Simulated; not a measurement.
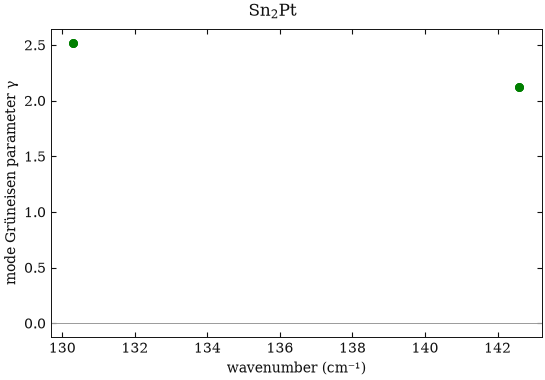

Caption: Mode Grüneisen parameters against frequency for Sn₂Pt, space group Fm-3m (No. 225).

They run from 2.12 to 2.52; none is negative, so every mode shown stiffens under compression.

How it was computed, with an electronic-structure code: mode Grüneisen parameters, minus d ln(frequency) over d ln(volume), from cells at 0.98 and 1.02 times the rest volume with shape and atoms relaxed, modes matched by rank; plane waves with PAW datasets, Γ-centred k mesh. Level: PBEsol, no spin polarisation.

- wave cutoff: 420 eV
- k mesh: 12×12×12
- occupations: Fermi–Dirac
- smearing width: 0.15 eV
- phonon method: linear response
- q mesh: 1×1×1

The given structure:
```yaml
crystal:
  lattice:
    - [0.00000, 3.22859, 3.22859]
    - [3.22859, 0.00000, 3.22859]
    - [3.22859, 3.22859, 0.00000]
  atoms:
    - { symbol: Sn, position: [0.25000, 0.25000, 0.25000] }
    - { symbol: Sn, position: [0.75000, 0.75000, 0.75000] }
    - { symbol: Pt, position: [0.00000, 0.00000, 0.00000] }
```

Caveats: metal sensitive to the k mesh.

Input of one of the runs behind the figure:
```
crystal:
  lattice:
    - [0.0, 3.2285916025, 3.2285916025]
    - [3.2285916025, 0.0, 3.2285916025]
    - [3.2285916025, 3.2285916025, 0.0]
  atoms:
    - { symbol: Sn, position: [0.25, 0.25, 0.25] }
    - { symbol: Sn, position: [0.75, 0.75, 0.75] }
    - { symbol: Pt, position: [0.0, 0.0, 0.0] }
basis:
  ecutwfc: 420
kpoints:
  mp_grid: { grid: [12, 12, 12] }
hamiltonian:
  xc: pbesol
scf:
  occupations: { method: fermi_dirac, width: 0.15 }
output:
  eigenvalues: true
phonons:
  method: dfpt
  eigenvectors: true
```

Command:
```bash
dft run input.yaml --threads 1 --pin off --max-ram 3072MiB --backend cpu --events-out ev --progress --plain --runs-dir out
```

Wall time of the runs: PBEsol single point (2 runs, 3 atoms), 6.2 to 6.6 s each; PBEsol cell relaxation (3 atoms), 30 s; PBEsol phonon run (3 runs), 83 to 99 s each. They ran on one thread of Arm Neoverse V1 or Arm Neoverse V2. This isn't a like-for-like benchmark. The hosts were shared, and the program was a development build.
